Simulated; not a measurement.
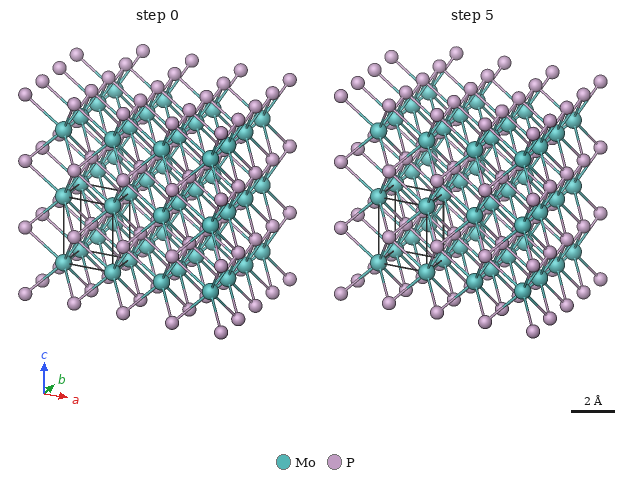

The structure of crystalline MoP (set up in P-6m2) before (left) and after (right) a relaxation, at one scale.

Style: ball-and-stick. Shown: the cell of the calculation, repeated 3 × 3 × 2 with one cell outlined, slightly off an axis.

Case: relaxed at 12 GPa.

These are results of DFT PBEsol, scalar-relativistic, plane waves, PAW, not measurements. (plane-wave cutoff 420 eV; k-point mesh 18 × 18 × 14; occupations fermi dirac; smearing width 0.15 eV; target pressure 12 GPa; no spin polarisation; cell and atoms relaxed; force threshold 0.001 eV/Å; at most 60 steps)

### What changed between the two?

Over 4 accepted moves (5 points after the start) the energy rises by 23.2 meV per atom. With the target pressure of 12 GPa, the enthalpy E + pV changes by −25.2 meV per atom. All forces vanish by symmetry, so only the cell relaxes. The pressure goes from 0.00 to 12.00 GPa. The SCF was repeated once at an unchanged geometry on a basis and grid sized afresh for the cell, which shifted the energy by 0.1 meV per atom at most. No atom moves by more than 0.005 Å relative to the cell. The volume changes by −4.6 %, with a = b 3.209 → 3.149 Å (−1.9 %), c 3.172 → 3.144 Å (−0.9 %). Some distances before and after: Mo–P 2.439 → 2.403 Å. The space group stays P-6m2 (No. 187).

The PBEsol cell relaxation behind this (2 atoms in its input) took 44 s of wall time on one thread of AMD EPYC 7R43 (Zen 3), with a peak memory of 0.49 GiB. Command: `dft run input.yaml --threads 1 --pin off --max-ram 3072MiB --backend cpu --events-out ev --progress --plain --runs-dir out`. The host was shared, and the program was a development build.
